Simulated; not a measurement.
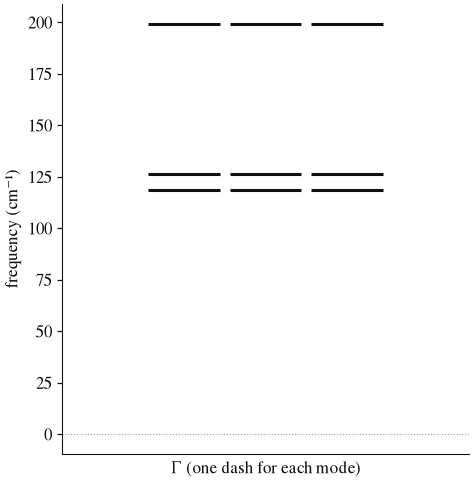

How it was computed, with an electronic-structure code: harmonic phonon frequencies at the zone centre with atoms at rest in the given cell, without the long-range term of polar modes, the three translations left out, imaginary frequencies are negative; plane waves with PAW datasets, Γ-centred k mesh. Level: LDA, no spin polarisation.

```
                            setting            value
                        wave cutoff           420 eV
                             k mesh         12×12×12
                        occupations      Fermi–Dirac
                     smearing width          0.15 eV
volume relative to the relaxed cell             1.02
                      phonon method  linear response
```

Structure:
```cif
data_structure
_symmetry_space_group_name_H-M 'P 1'
_symmetry_Int_Tables_number 1
_cell_length_a 3.9391
_cell_length_b 3.9391
_cell_length_c 3.9391
_cell_angle_alpha 90.000
_cell_angle_beta 90.000
_cell_angle_gamma 90.000
_cell_volume 61.12
loop_
_atom_site_label
_atom_site_type_symbol
_atom_site_fract_x
_atom_site_fract_y
_atom_site_fract_z
_atom_site_occupancy
Ag1 Ag 0.00000 0.00000 0.00000 1
Pt1 Pt 0.00000 0.50000 0.50000 1
Pt2 Pt 0.50000 0.00000 0.50000 1
Pt3 Pt 0.50000 0.50000 0.00000 1
```

**Figure.** Zone-centre optical phonon frequencies (the three acoustic modes are left out) for AgPt₃, space group Pm-3m (No. 221).

No frequency is imaginary, so the structure is stable to these displacements (zone-boundary modes weren't tested here). The highest mode lies at 198.9 cm⁻¹. The optical modes lie at 118.5 (×3), 126.3 (×3), 198.9 (×3) cm⁻¹.

Caveats: metal sensitive to the k mesh.

Input file:
```
crystal:
  lattice:
    - [3.9391366703, 0.0, 0.0]
    - [0.0, 3.9391366703, 0.0]
    - [0.0, 0.0, 3.9391366703]
  atoms:
    - { symbol: Ag, position: [0.0, 0.0, 0.0] }
    - { symbol: Pt, position: [0.0, 0.5, 0.5] }
    - { symbol: Pt, position: [0.5, 0.0, 0.5] }
    - { symbol: Pt, position: [0.5, 0.5, 0.0] }
basis:
  ecutwfc: 420
kpoints:
  mp_grid: { grid: [12, 12, 12] }
hamiltonian:
  xc: lda
scf:
  occupations: { method: fermi_dirac, width: 0.15 }
output:
  eigenvalues: true
phonons:
  method: dfpt
  eigenvectors: true
```

Run as:
```bash
dft run input.yaml --threads 1 --pin off --max-ram 3072MiB --backend cpu --events-out ev --progress --plain --runs-dir out
```

Cost: the LDA phonon run behind this needed 12 min of wall time on one thread of Arm Neoverse V1, with a peak memory of 2.1 GiB. The host was shared, and the program was a development build.
